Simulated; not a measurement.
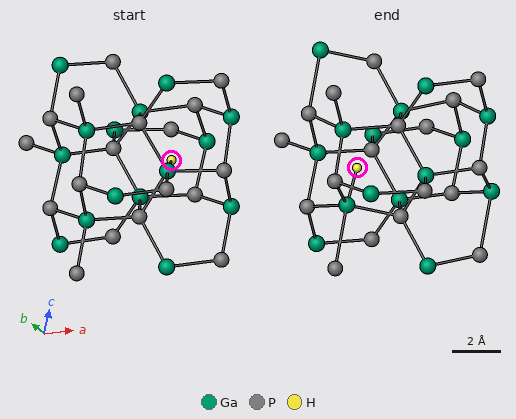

The two relaxed end points of a path for a defect cell of composition Ga₆P₆H (cell charge −1) (13 atoms in the cell). A ball-and-stick model of the atoms within 5.8 Å of the middle of the path, seen slightly off an axis. The moving atom is ringed, with any periodic copies. Bonds to atoms that aren't drawn are left out.

Theory: DFT PBE, scalar-relativistic, plane waves, PAW.

The input:
```yaml
crystal:
  lattice:
    - [0.0, 0.0, 6.3938253833]
    - [-5.8216461941, -3.3611289973, 0.0]
    - [5.8216461941, -3.3611289973, 0.0]
  atoms:
    - { symbol: Ga, position: [0.4974396521, 0.3336704969, 0.315603117] }
    - { symbol: Ga, position: [0.4974307907, 1.0180772228, 0.6844040078] }
    - { symbol: Ga, position: [0.5345606795, 0.7615419996, -7.5272e-06] }
    - { symbol: Ga, position: [1.0139688164, 0.3245627671, 1.0000021291] }
    - { symbol: Ga, position: [1.0016774001, 0.9994932664, 0.3335426638] }
    - { symbol: Ga, position: [1.0016853087, 0.6659581515, 0.6664620274] }
    - { symbol: P, position: [0.8723225999, 0.3329961697, 0.3335867527] }
    - { symbol: P, position: [0.8723133626, 0.9994132415, 0.6664248524] }
    - { symbol: P, position: [0.8875874489, 0.6578379986, -2.1291e-06] }
    - { symbol: P, position: [0.3815137304, 0.3645696026, 1.0000079759] }
    - { symbol: P, position: [0.3710960788, 1.0209589726, 0.349299775] }
    - { symbol: P, position: [0.371103452, 0.6716647418, 0.6506979272] }
    - { symbol: H, position: [0.6469019547, -0.0090324244, -4.96687e-05] }
total_charge: -1
basis:
  ecutwfc: 420
  xc_grid: 2
kpoints:
  mp_grid: { grid: [2, 3, 3], shift: [0.5, 0.0, 0.0] }
hamiltonian:
  xc: pbe
scf:
  occupations: { method: gaussian, width: 0.02 }
output:
  forces: true
neb:
  images: 5
  f_tol: 0.05
  max_iterations: 70
  order_check: false
  final_atoms:
    - { symbol: Ga, position: [0.5139688164, 0.324560638, 0.3245627671] }
    - { symbol: Ga, position: [0.5016853087, 0.999496124, 0.6659581515] }
    - { symbol: Ga, position: [0.5016774001, 0.6659506026, -0.0005067336] }
    - { symbol: Ga, position: [0.9974307907, 0.333673215, 1.0180772228] }
    - { symbol: Ga, position: [0.9974396521, 1.0180673799, 0.3336704969] }
    - { symbol: Ga, position: [1.0345606795, 0.7615495268, 0.7615419996] }
    - { symbol: P, position: [0.8815137304, 0.3645616267, 0.3645696026] }
    - { symbol: P, position: [0.871103452, 1.0209668146, 0.6716647418] }
    - { symbol: P, position: [0.8710960788, 0.6716591976, 0.0209589726] }
    - { symbol: P, position: [0.3723133626, 0.332988389, 0.9994132415] }
    - { symbol: P, position: [0.3723225999, 0.999409417, 0.3329961697] }
    - { symbol: P, position: [0.3875874489, 0.6578401278, 0.6578379986] }
    - { symbol: H, position: [0.1469019547, -0.0089827558, -0.0090324244] }
```

Launched with:
```bash
dft run input.yaml --threads 4 --pin off --max-ram 8192MiB --backend cpu --events-out ev --progress --plain --runs-dir out
```

Question: What barrier does the band find between them, and by what path?

Answer: The barrier is about 1.01 eV in both directions, with image 3 at the top; the ends have the same energy. The H atom travels furthest, 3.20 Å from end to end, along −a, on a path that bends up to 0.13 Å away from the straight line. At the highest image its nearest neighbour (Ga) is 2.21 Å away, against 1.70 Å at the start, and the surrounding atoms stand up to 0.27 Å off the mean of their end positions. The band converged in 7 iterations. The largest component of the band force went from 1.2 to 0.024 eV/Å. The climbing image converged on the top of the path. Its curvatures weren't checked.

Energies of the converged images:

```json
{"image": "0", "path (Å)": "0.00", "E (eV)": "0.000"}
{"image": "1", "path (Å)": "0.66", "E (eV)": "0.131"}
{"image": "2", "path (Å)": "1.31", "E (eV)": "0.638"}
{"image": "3", "path (Å)": "1.97", "E (eV)": "1.014"}
{"image": "4", "path (Å)": "2.60", "E (eV)": "0.662"}
{"image": "5", "path (Å)": "3.23", "E (eV)": "0.251"}
{"image": "6", "path (Å)": "3.85", "E (eV)": "0.000"}
```

The geometry at the top of the path:

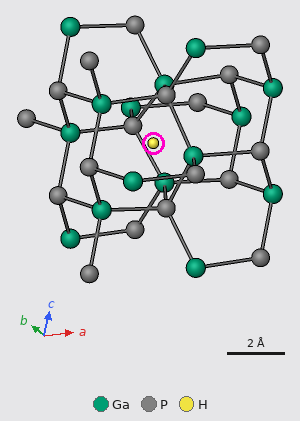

Limits of the set-up: the periodic images lie only 6.4 Å apart, so the values are limited by the cell's size; the cell is charged, on a uniform background, and energies carry no finite-size correction.

A run of the PBE path search behind this (13 atoms in its input) took 3 min on 4 threads of Arm Neoverse V2, with a peak memory of 1.3 GiB. The host was shared, and the program was a development build.
